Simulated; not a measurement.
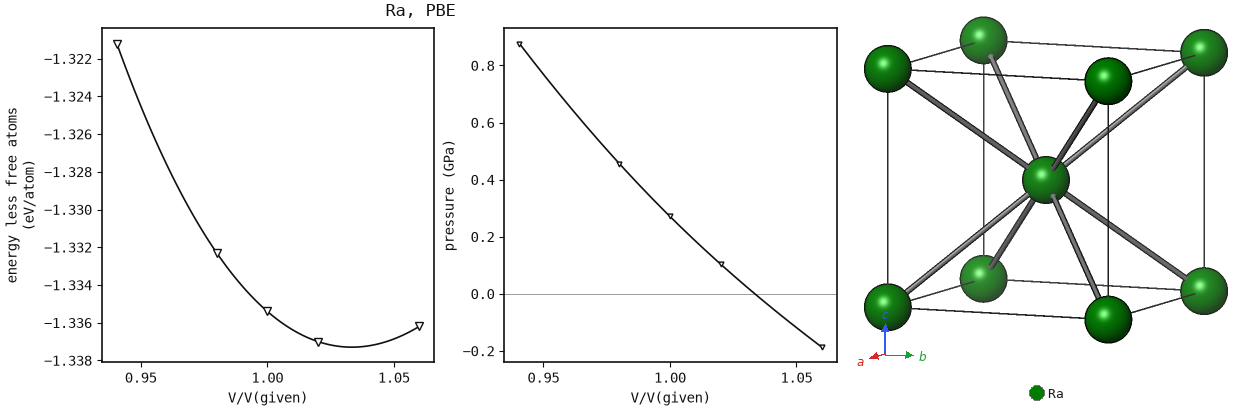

The plot gives the computed energy less free atoms and pressure against V/V(given) for Ra, space group Im-3m (No. 229). The conventional cell is drawn beside the plot.

Cell as given: a = 4.458 Å, b = 4.458 Å, c = 4.458 Å, α = 109.47°, β = 109.47°, γ = 109.47°; 1 atom.

How it was computed, with an electronic-structure code: periodic Kohn-Sham DFT of a crystal at fixed atoms, scaled to the stated factor times the given cell; pressure positive in compression, energy less spherical unpolarised free atoms. Level: PBE, no spin-orbit coupling.

- method: all-electron LAPW
- relativity: scalar
- k mesh: 11×11×11
- occupations: Fermi–Dirac
- smearing width: 0.03 eV
- basis error target: 0.25 (meV/atom)
- nucleus: Gaussian

V(given) is 68.22 Å³/atom.

Give the values behind the plot as a table.

| V/V(given) | energy less free atoms (eV/atom) | pressure (GPa) |
| --- | --- | --- |
| 0.941 | −1.3212 | 0.877 |
| 0.980 | −1.3323 | 0.456 |
| 1.000 | −1.3354 | 0.271 |
| 1.020 | −1.3370 | 0.104 |
| 1.060 | −1.3362 | −0.187 |

Note: no spin-orbit coupling on heavy atoms.

Timing: 5 timed runs behind this needed 6.3 to 14 s of wall time each (median 7.9 s), on one thread (processor not recorded). The program was a development build.
